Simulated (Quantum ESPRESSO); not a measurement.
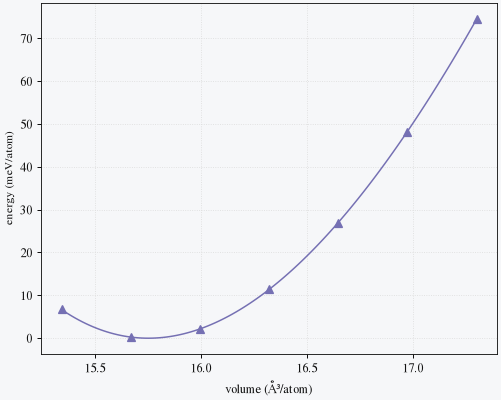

Plotted: energy against volume for InRh, space group Pm-3m (No. 221).

Cell as given: a = 3.196 Å, b = 3.196 Å, c = 3.196 Å, α = 90.00°, β = 90.00°, γ = 90.00°; 2 atoms.

Method: plane-wave DFT, no spin polarisation; energies at scaled volumes of the given cell, shape and fractions fixed, counted from the fit's minimum, third-order Birch-Murnaghan fit (Quantum ESPRESSO 7.5). Level: LDA.

| setting | value |
| --- | --- |
| k mesh | 8×8×8 |
| occupations | Fermi–Dirac |
| smearing width | 0.05 eV |
| potentials | GBRV 1.5 LDA |
| wave cutoff | 761.9 eV |
| density cutoff | 6095 eV |

Give the values behind the plot as a table.

| volume (Å³/atom) | energy (meV/atom) |
| --- | --- |
| 15.34 | 6.71 |
| 15.67 | 0.28 |
| 16.00 | 2.15 |
| 16.32 | 11.36 |
| 16.65 | 26.99 |
| 16.98 | 48.24 |
| 17.30 | 74.44 |

The LDA equation of state behind this (2 atoms in its input) needed 2.7 min on 2 MPI ranks of Arm Neoverse N1. The command was `OMP_NUM_THREADS=1 mpirun -n 2 pw.x -nk 2 -in pw.in > pw.out`. The host was shared with other jobs.
